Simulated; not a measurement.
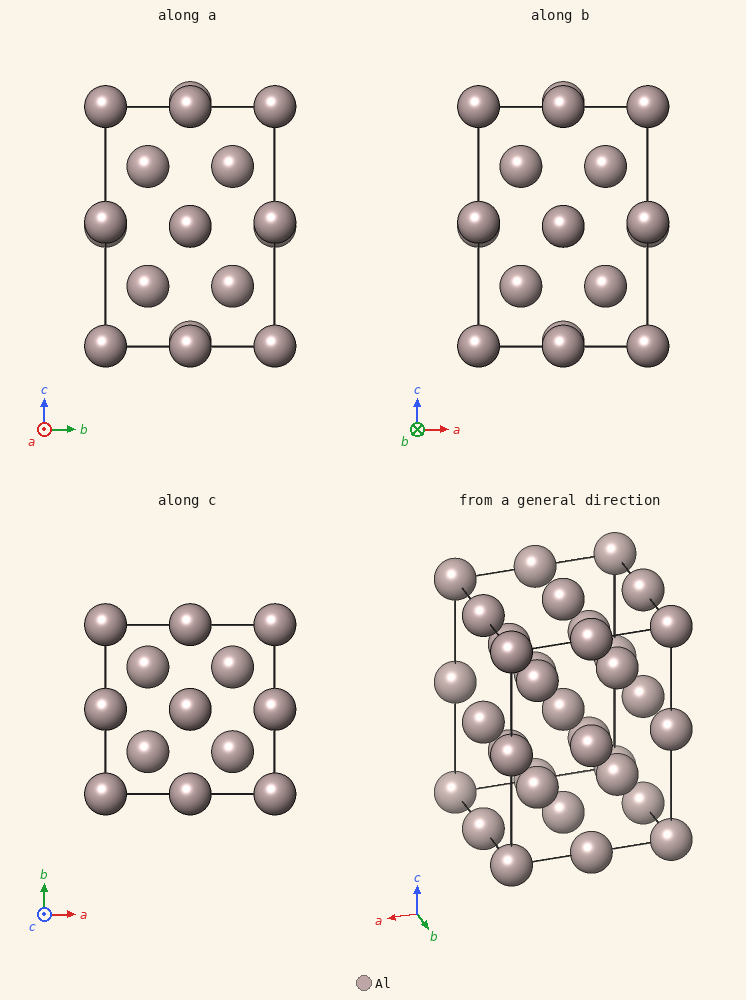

This spheres-only model is shown along the a axis, along the b axis, along the c axis and from a general direction. The frame is the conventional unit cell; atoms at its boundary are shown with their periodic copies.

> How many atoms does the box hold, once sharing is allowed for?

16 (aluminium), counting shared atoms by their share.

> Give the crystal system and centring.

Body-centred tetragonal.

> What is the Hermann-Mauguin symbol of the space group?

I4mm (No. 107), with Al on 2a, Al on 8c, Al on 4b and Al on 2a.

It goes back to a structure as deposited in the Crystallography Open Database. The cell was then strained or its atoms displaced on purpose. An electronic-structure calculation with the program was run on it.

At this level of theory the cell isn't at rest (force components up to 0.7 eV/Å), so its distances can differ from those at equilibrium, the more so the softer the solid.

Cost: the PBE+D3(BJ) single point behind this (8 atoms in its input) needed 12 s (wall time) on one thread of AMD EPYC 9R45 (Zen 5), with a peak memory of 0.81 GiB. The host was shared, and the program was a development build.
